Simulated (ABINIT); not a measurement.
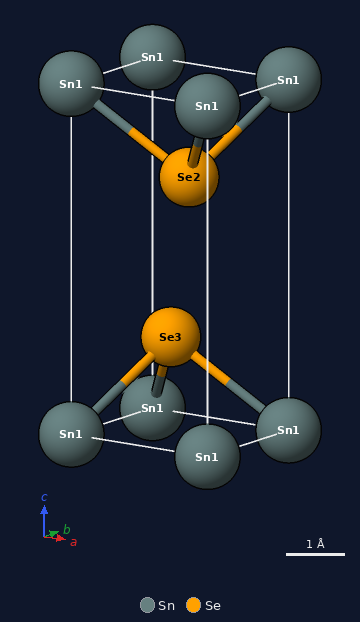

**Figure 1.** The input geometry (ball-and-stick view of the cell of the calculation, seen slightly off an axis; atoms are numbered from 1 in the order of the input). An atom can appear more than once, as a periodic image.

# G0W0 calculation of SnSe2 (part 1 of 4)

System: SnSe2 (P-3m1, 3 atoms in the cell).
Method: Kohn-Sham DFT of a periodic cell, LDA, PseudoDojo NC SR LDA v0.4 stringent, G0W0, no spin polarisation (ABINIT 10.8.3).

The structure derives from an entry of the Crystallography Open Database.

## The program's output
```
.Version 10.8.3 of ABINIT
 DATASET    1 : space group P-3 m 1 (#164); Bravais hP (primitive hexag.)
================================================================================
 Values of the parameters that define the memory need for DATASET  1.
     intxc =       0    ionmov =       0      iscf =       7    lmnmax =       6
     lnmax =       6     mgfft =      75  mpssoang =       3    mqgrid =    3617
     natom =       3  nloc_mem =       1    nspden =       1   nspinor =       1
    nsppol =       1      nsym =      12    n1xccc =    2501    ntypat =       2
    occopt =       1   xclevel =       1
       mpw =        8305          nfft =      172800          nkpt =           6
================================================================================
================================================================================

 DATASET    2 : space group P-3 m 1 (#164); Bravais hP (primitive hexag.)
================================================================================
 Values of the parameters that define the memory need for DATASET  2.
     intxc =       0    ionmov =       0      iscf =      -2    lmnmax =       6
     lnmax =       6     mgfft =      75  mpssoang =       3    mqgrid =    3617
     natom =       3  nloc_mem =       1    nspden =       1   nspinor =       1
    nsppol =       1      nsym =      12    n1xccc =    2501    ntypat =       2
    occopt =       1   xclevel =       1
       mpw =        8305          nfft =      172800          nkpt =           6
================================================================================
================================================================================

 DATASET    3 : space group P-3 m 1 (#164); Bravais hP (primitive hexag.)
================================================================================
 Values of the parameters that define the memory need for DATASET  3.
     intxc =       0    ionmov =       0      iscf =       7    lmnmax =       6
     lnmax =       6     mgfft =      60  mpssoang =       3    mqgrid =    3001
     natom =       3  nloc_mem =       1    nspden =       1   nspinor =       1
    nsppol =       1      nsym =      12    n1xccc =    2501    ntypat =       2
    occopt =       1   xclevel =       1
       mpw =        3902          nfft =       77760          nkpt =           6
================================================================================
================================================================================

 DATASET    4 : space group P-3 m 1 (#164); Bravais hP (primitive hexag.)
================================================================================
 Values of the parameters that define the memory need for DATASET  4.
     intxc =       0    ionmov =       0      iscf =       7    lmnmax =       6
     lnmax =       6     mgfft =      75  mpssoang =       3    mqgrid =    3617
     natom =       3  nloc_mem =       1    nspden =       1   nspinor =       1
    nsppol =       1      nsym =      12    n1xccc =    2501    ntypat =       2
    occopt =       1   xclevel =       1
       mpw =        8305          nfft =      172800          nkpt =           6
================================================================================
================================================================================

--------------------------------------------------------------------------------
------------- Echo of variables that govern the present computation ------------
--------------------------------------------------------------------------------
 -outvars: echo values of preprocessed input variables --------
            acell      1.0000000000E+00  1.0000000000E+00  1.0000000000E+00 Bohr
              amu      1.18710000E+02  7.89600000E+01
           diemac      6.00000000E+00
             ecut1     4.80000000E+01 Hartree
             ecut2     4.80000000E+01 Hartree
             ecut3     2.90000000E+01 Hartree
             ecut4     4.80000000E+01 Hartree
          ecuteps1     0.00000000E+00 Hartree
          ecuteps2     0.00000000E+00 Hartree
          ecuteps3     6.50000000E+00 Hartree
          ecuteps4     6.50000000E+00 Hartree
         ecutsigx1     0.00000000E+00 Hartree
         ecutsigx2     0.00000000E+00 Hartree
         ecutsigx3     0.00000000E+00 Hartree
         ecutsigx4     4.80000000E+01 Hartree
          ecutwfn1     0.00000000E+00 Hartree
          ecutwfn2     0.00000000E+00 Hartree
          ecutwfn3     2.90000000E+01 Hartree
          ecutwfn4     4.80000000E+01 Hartree
        freqremax1     0.00000000E+00 Hartree
        freqremax2     0.00000000E+00 Hartree
        freqremax3     1.10247967E+00 Hartree
        freqremax4     0.00000000E+00 Hartree
           getden1          0
           getden2          1
           getden3          0
           getden4          0
           getscr1          0
           getscr2          0
           getscr3          0
           getscr4          3
           getwfk1          0
           getwfk2          0
           getwfk3          2
           getwfk4          2
        gwcalctyp1          0
        gwcalctyp2          0
        gwcalctyp3          2
        gwcalctyp4          2
             iscf1          7
             iscf2         -2
             iscf3          7
             iscf4          7
              ixc           7
           jdtset        1    2    3    4
         kptrlatt        3    0    0      0    3    0      0    0    2
          kptrlen      2.16052388E+01
            natom           3
            nband1         35
            nband2        383
            nband3        349
            nband4        349
           nbdbuf1          0
           nbdbuf2         34
           nbdbuf3          0
           nbdbuf4          0
           ndtset           4
          nfreqim1         -1
          nfreqim2         -1
          nfreqim3          8
          nfreqim4         -1
          nfreqre1         -1
          nfreqre2         -1
          nfreqre3         24
          nfreqre4         -1
            ngfft1         48      48      75
            ngfft2         48      48      75
            ngfft3         36      36      60
            ngfft4         48      48      75
             nkpt           6
           npweps1          0
           npweps2          0
           npweps3        391
           npweps4        391
          npwsigx1          0
          npwsigx2          0
          npwsigx3          0
          npwsigx4       8305
            nstep1         80
            nstep2        120
            nstep3         80
            nstep4         80
             nsym          12
           ntypat           2
        optdriver1          0
        optdriver2          0
        optdriver3          3
        optdriver4          4
           prtden1          1
           prtden2          0
           prtden3          1
           prtden4          1
        prtebands           0
           prteig           0
            prtwf1          0
            prtwf2          1
            prtwf3          1
            prtwf4          1
            rprim      7.2017462609E+00  0.0000000000E+00  0.0000000000E+00
                      -3.6008731305E+00  6.2368952135E+00  0.0000000000E+00
                       0.0000000000E+00  0.0000000000E+00  1.1595359501E+01
          spgroup         164
           tolvrs1     1.00000000E-12
           tolvrs2     0.00000000E+00
           tolvrs3     0.00000000E+00
           tolvrs4     0.00000000E+00
           tolwfr1     0.00000000E+00
           tolwfr2     1.00000000E-12
           tolwfr3     0.00000000E+00
           tolwfr4     0.00000000E+00
            typat      1  2  2
           xangst      0.0000000000E+00  0.0000000000E+00  0.0000000000E+00
                       1.9054999987E+00  1.1001409372E+00  4.6081359969E+00
                      -1.7639500433E-11  2.2002818744E+00  1.5278639990E+00
            xcart      0.0000000000E+00  0.0000000000E+00  0.0000000000E+00
                       3.6008731304E+00  2.0789650712E+00  8.7081149850E+00
                      -3.3333824816E-11  4.1579301423E+00  2.8872445157E+00
             xred      0.0000000000E+00  0.0000000000E+00  0.0000000000E+00
                       6.6666666667E-01  3.3333333333E-01  7.5100000000E-01
                       3.3333333333E-01  6.6666666667E-01  2.4900000000E-01
            znucl       50.00000   34.00000

================================================================================

 chkinp: Checking input parameters for consistency, jdtset=   1.

 chkinp: Checking input parameters for consistency, jdtset=   2.

 chkinp: Checking input parameters for consistency, jdtset=   3.

 chkinp: Checking input parameters for consistency, jdtset=   4.

================================================================================
== DATASET  1 ==================================================================

--- !DatasetInfo
iteration_state: {dtset: 1, }
dimensions: {natom: 3, nkpt: 6, mband: 35, nsppol: 1, nspinor: 1, nspden: 1, mpw: 8305, }
cutoff_energies: {ecut:  48.0, pawecutdg:  -1.0, }
electrons: {nelect:   7.00000000E+01, charge:   0.00000000E+00, occopt:   1.00000000E+00, tsmear:   1.00000000E-02, }
meta: {optdriver: 0, ionmov: 0, optcell: 0, iscf: 7, paral_kgb: 0, }
...

 Exchange-correlation functional for the present dataset will be:
  LDA: Perdew-Wang 92 LSD fit to Ceperley-Alder data - ixc=7
  J.P.Perdew and Y.Wang, PRB 45, 13244 (1992)

 Real(R)+Recip(G) space primitive vectors, cartesian coordinates (Bohr,Bohr^-1):
 R(1)=  7.2017463  0.0000000  0.0000000  G(1)=  0.1388552  0.0801681  0.0000000
 R(2)= -3.6008731  6.2368952  0.0000000  G(2)=  0.0000000  0.1603362  0.0000000
 R(3)=  0.0000000  0.0000000 11.5953595  G(3)=  0.0000000  0.0000000  0.0862414
 Unit cell volume ucvol=  5.2082339E+02 bohr^3
 Angles (23,13,12)=  9.00000000E+01  9.00000000E+01  1.20000000E+02 degrees

 getcut: wavevector=  0.0000  0.0000  0.0000  ngfft=  48  48  75
         ecut(hartree)=     48.000   => boxcut(ratio)=   2.04626

--- Pseudopotential description ------------------------------------------------
- pspini: atom type   1  psp file is ./Sn.upf
  50.00000  22.00000  180309                  znucl, zion, pspdat
12 -1012 2 -1 1608                            pspcod,pspxc,lmax,lloc,mmax
     nproj     2     2     2

- pspini: atom type   2  psp file is ./Se.upf
  34.00000  24.00000  180309                  znucl, zion, pspdat
12 -1012 2 -1 1198                            pspcod,pspxc,lmax,lloc,mmax
     nproj     2     2     2

   5.55151809E+03                                ecore*ucvol(ha*bohr**3)
--------------------------------------------------------------------------------

================================================================================

--- !BeginCycle
iteration_state: {dtset: 1, }
solver: {iscf: 7, nstep: 80, nline: 4, wfoptalg: 0, }
tolerances: {tolvrs: 1.00E-12, }
...

     iter   Etot(hartree)      deltaE(h)  residm     vres2
 ETOT  1  -897.28209731639    -8.973E+02 1.401E+00 2.225E+03
 ETOT  2  -904.21592411921    -6.934E+00 3.091E-02 2.414E+03
 ETOT  3  -904.43296090921    -2.170E-01 1.100E-02 5.910E+02
 ETOT  4  -904.45452233094    -2.156E-02 9.703E-04 2.054E+02
 ETOT  5  -904.46971896685    -1.520E-02 3.138E-04 6.979E+00
 ETOT  6  -904.47014251425    -4.235E-04 5.758E-05 1.446E-01
 ETOT  7  -904.47016994628    -2.743E-05 1.352E-05 3.188E-02
 ETOT  8  -904.47017525513    -5.309E-06 5.956E-06 7.946E-03
 ETOT  9  -904.47017702832    -1.773E-06 1.582E-06 3.771E-03
 ETOT 10  -904.47017773140    -7.031E-07 7.071E-07 2.659E-06
 ETOT 11  -904.47017786488    -1.335E-07 1.734E-07 1.626E-06
 ETOT 12  -904.47017790857    -4.369E-08 8.392E-08 6.005E-08
 ETOT 13  -904.47017792309    -1.452E-08 1.988E-08 1.985E-08
 ETOT 14  -904.47017792799    -4.897E-09 9.923E-09 1.494E-08
 ETOT 15  -904.47017792960    -1.611E-09 2.302E-09 8.250E-10
 ETOT 16  -904.47017793021    -6.124E-10 1.184E-09 2.760E-09
 ETOT 17  -904.47017793043    -2.173E-10 2.705E-10 2.658E-10
 ETOT 18  -904.47017793053    -1.020E-10 1.426E-10 3.192E-10
 ETOT 19  -904.47017793057    -4.241E-11 3.228E-11 4.155E-11
 ETOT 20  -904.47017793053     4.320E-11 1.727E-11 1.503E-11
 ETOT 21  -904.47017793058    -4.786E-11 3.897E-12 1.161E-12
 ETOT 22  -904.47017793059    -9.777E-12 2.105E-12 9.218E-13

 At SCF step   22       vres2   =  9.22E-13 < tolvrs=  1.00E-12 =>converged.

 Cartesian components of stress tensor (hartree/bohr^3)
  sigma(1 1)= -5.46250658E-05  sigma(3 2)=  0.00000000E+00
  sigma(2 2)= -5.46250655E-05  sigma(3 1)=  0.00000000E+00
  sigma(3 3)=  4.09560567E-05  sigma(2 1)=  1.63626266E-13

--- !ResultsGS
iteration_state: {dtset: 1, }
comment   : Summary of ground state results
lattice_vectors:
- [  7.2017463,   0.0000000,   0.0000000, ]
- [ -3.6008731,   6.2368952,   0.0000000, ]
- [  0.0000000,   0.0000000,  11.5953595, ]
lattice_lengths: [   7.20175,    7.20175,   11.59536, ]
lattice_angles: [ 90.000,  90.000, 120.000, ] # degrees, (23, 13, 12)
lattice_volume:   5.2082339E+02
convergence: {deltae: -9.777E-12, res2:  9.218E-13, residm:  2.105E-12, diffor: null, }
etotal    :  -9.04470178E+02
entropy   :   0.00000000E+00
fermie    :   1.95981432E-01
cartesian_stress_tensor: # hartree/bohr^3
- [ -5.46250658E-05,   1.63626266E-13,   0.00000000E+00, ]
- [  1.63626266E-13,  -5.46250655E-05,   0.00000000E+00, ]
- [  0.00000000E+00,   0.00000000E+00,   4.09560567E-05, ]
pressure_GPa:   6.6976E-01
xred      :
- [  0.0000E+00,   0.0000E+00,   0.0000E+00, Sn]
- [  6.6667E-01,   3.3333E-01,   7.5100E-01, Se]
- [  3.3333E-01,   6.6667E-01,   2.4900E-01, Se]
cartesian_forces: # hartree/bohr
- [ -0.00000000E+00,  -1.38153110E-27,  -0.00000000E+00, ]
- [ -0.00000000E+00,   0.00000000E+00,  -7.52137278E-03, ]
- [ -0.00000000E+00,   1.38153110E-27,   7.52137278E-03, ]
force_length_stats: {min:   1.38153110E-27, max:   7.52137278E-03, mean:   5.01424852E-03, }
...

 Integrated electronic density in atomic spheres:
 ------------------------------------------------
 Atom  Sphere_radius  Integrated_density
    1        2.00000         18.47529053
    2        2.00000         21.26641402
    3        2.00000         21.26641402
================================================================================

 ----iterations are completed or convergence reached----

 Mean square residual over all n,k,spin=   10.064E-15; max=  21.052E-13
 reduced coordinates (array xred) for    3 atoms
       0.000000000000      0.000000000000      0.000000000000
       0.666666666667      0.333333333333      0.751000000000
       0.333333333333      0.666666666667      0.249000000000
 rms dE/dt=  4.1113E-02; max dE/dt=  8.7213E-02; dE/dt below (all hartree)
    1       0.000000000000      0.000000000000      0.000000000000
    2       0.000000000000     -0.000000000000      0.087213021279
    3       0.000000000000     -0.000000000000     -0.087213021279

 cartesian coordinates (angstrom) at end:
    1      0.00000000000000     0.00000000000000     0.00000000000000
    2      1.90549999868555     1.10014093717839     4.60813599687231
    3     -0.00000000001764     2.20028187435677     1.52786399896299
```

Time and hardware: the ABINIT run behind this (3 atoms in its input) took 33 min of wall time on 4 MPI ranks of Intel Xeon 6975P-C (Granite Rapids). Command: `mpirun --bind-to none -np 4 abinit run.abi > log 2>&1`. The host was shared with other jobs.
